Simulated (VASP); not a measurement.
**A series of single points on CaGe2Pd2**

System: CaGe2Pd2 (I4/mmm, 5 atoms in the cell).
Method: Kohn-Sham DFT of a periodic cell, PBE, VASP PAW PBE potentials, recommended, no spin polarisation (VASP 6.6.1).

The 7 runs differ only in the geometry, by an even scaling of the cell at fixed fractional positions. The structure derives from a Materials Project entry.

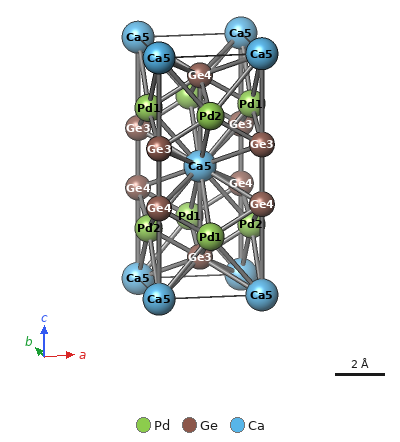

Figure 1. The structure of run 4 (ball-and-stick view of the cell 2 times as large as that of the calculation, set on its symmetry axes, seen slightly off an axis; atoms are numbered from 1 in the order of the input).

**INCAR of run 4**
```
SYSTEM = CaGe2Pd2
PREC = Accurate
ENCUT = 520
EDIFF = 1E-7
ISMEAR = -1
SIGMA = 0.05
LREAL = .False.
LASPH = .True.
NELM = 80
ALGO = Normal
ISIF = 2
LWAVE = .False.
LCHARG = .False.
GGA = PE
NBANDS = 37
```

**KPOINTS of run 4**
```
regular mesh
0
Gamma
  9 9 9
  0 0 0
```

**POSCAR of run 4**
```
CaGe2Pd2
1.0
   -2.1545804327      2.1545804327      5.0560525547
    2.1545804327     -2.1545804327      5.0560525547
    2.1545804327      2.1545804327     -5.0560525547
Pd Ge Ca
2 2 1
Direct
    0.2500000000      0.7500000000      0.5000000000
    0.7500000000      0.2500000000      0.5000000000
    0.6237858000      0.6237858000      0.0000000000
    0.3762142000      0.3762142000      0.0000000000
    0.0000000000      0.0000000000      0.0000000000
```

Command:
```bash
cat potpaw_PBE.64/Pd/POTCAR potpaw_PBE.64/Ge_d/POTCAR potpaw_PBE.64/Ca_sv/POTCAR > POTCAR
mpirun -np 1 vasp_std > vasp.out
```

Run 3 has the same physical settings and fractional positions; its lattice vectors (Å) are:
```
  -2.140120    2.140120    5.022118
   2.140120   -2.140120    5.022118
   2.140120    2.140120   -5.022118
```

**Results, with one run withheld**

```csv
run,volume per atom (Å³),"free energy per atom, from the lowest run given (meV)",pressure (GPa)
1,17.650,49.45,10.49
2,18.026,28.17,7.60
3,18.401,?,?
4,18.777,4.10,2.73
5,19.153,0.00,0.69
6,19.528,0.42,−1.15
7,19.904,4.88,−2.77
```

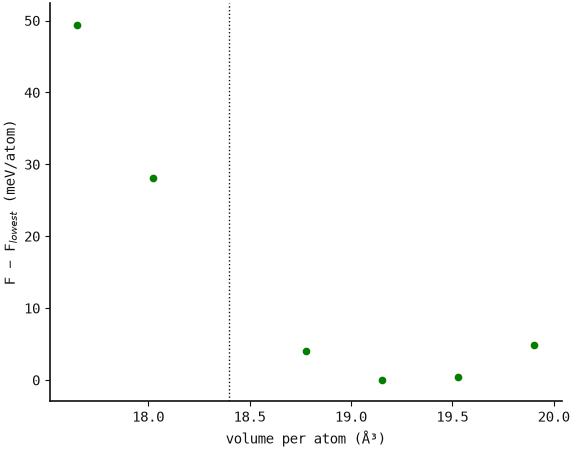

Figure 2. Free energy per atom of the runs given; the dotted line marks run 3.

Estimate the energy of run 3 from the others.

A cubic polynomial in V^(−2/3) (the Birch–Murnaghan form), fitted to the 6 runs given, misses them by at most 0.01 meV per atom. With x = V^(−2/3) − 0.14138 Å⁻², it reads F = 3.5316 + 3236.8 x + 6.7988e+05 x² + 2.0385e+06 x³ (meV per atom). At run 3 it gives 13.31 meV per atom, and the run itself gives 13.29. The slope of the fit gives a pressure −dF/dV of 5.09 GPa there, and the run prints 5.03 GPa. The two needn't agree exactly: the fit is approximate, and the printed stress carries an error of its own. The fit has its minimum at 19.302 Å³ per atom, where V d²F/dV² gives 94.8 GPa. Cell shape and fractional positions are held, so this is the stiffness under even scaling; the relaxed bulk modulus wasn't computed.

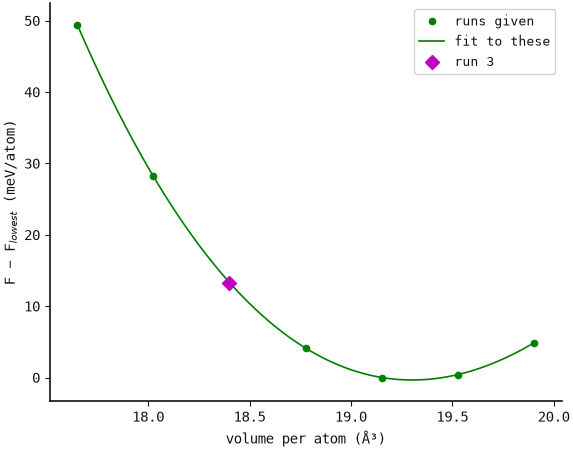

Figure 3. The fit and the withheld run.

**OSZICAR and lines of OUTCAR (run 3)**
```
N       E                     dE             d eps       ncg     rms          rms(c)
DAV:   1     0.602860747321E+03    0.60286E+03   -0.28019E+04  7000   0.345E+03
DAV:   2     0.651887047872E+02   -0.53767E+03   -0.51932E+03  5555   0.883E+02
DAV:   3    -0.198634711228E+02   -0.85052E+02   -0.83282E+02  5979   0.193E+02
DAV:   4    -0.254850289391E+02   -0.56216E+01   -0.55775E+01  7886   0.559E+01
DAV:   5    -0.256949486138E+02   -0.20992E+00   -0.20965E+00  8552   0.956E+00    0.113E+01
DAV:   6    -0.251772273849E+02    0.51772E+00   -0.67636E+00  6651   0.143E+01    0.617E+00
DAV:   7    -0.248945926140E+02    0.28263E+00   -0.12842E+00  6507   0.789E+00    0.341E+00
DAV:   8    -0.248618758809E+02    0.32717E-01   -0.14849E-01  7089   0.263E+00    0.667E-01
DAV:   9    -0.248539674911E+02    0.79084E-02   -0.37807E-02  7933   0.144E+00    0.173E-01
DAV:  10    -0.248539317151E+02    0.35776E-04   -0.28343E-03  7549   0.374E-01    0.839E-02
DAV:  11    -0.248539694113E+02   -0.37696E-04   -0.38219E-04  7082   0.108E-01    0.287E-02
DAV:  12    -0.248539733799E+02   -0.39685E-05   -0.29944E-05  7658   0.359E-02    0.993E-03
DAV:  13    -0.248539750532E+02   -0.16733E-05   -0.42945E-06  7773   0.134E-02    0.236E-03
DAV:  14    -0.248539751811E+02   -0.12791E-06   -0.33767E-07  6526   0.367E-03    0.805E-04
DAV:  15    -0.248539751065E+02    0.74623E-07   -0.49136E-08  3849   0.254E-03
   1 F= -.24853975E+02 E0= -.24841886E+02  d E =-.241777E-01
[... from OUTCAR:]
  free energy    TOTEN  =       -24.85397511 eV
  energy without entropy =      -24.82979739  energy(sigma->0) =      -24.84188625
 E-fermi :   7.1718     XC(G=0): -11.3241     alpha+bet :-13.7299
  free  energy   TOTEN  =       -24.8539751065 eV
  energy  without entropy=      -24.8297973933  energy(sigma->0) =      -24.84188625
```

Wall time of the runs with 5 atoms in the input: PBE single point, 3 min; PBE equation of state (6 runs), 3.7 to 3.9 min each. They ran on one MPI rank of Intel Xeon 6975P-C (Granite Rapids). This isn't a like-for-like benchmark. The hosts were shared with other jobs.
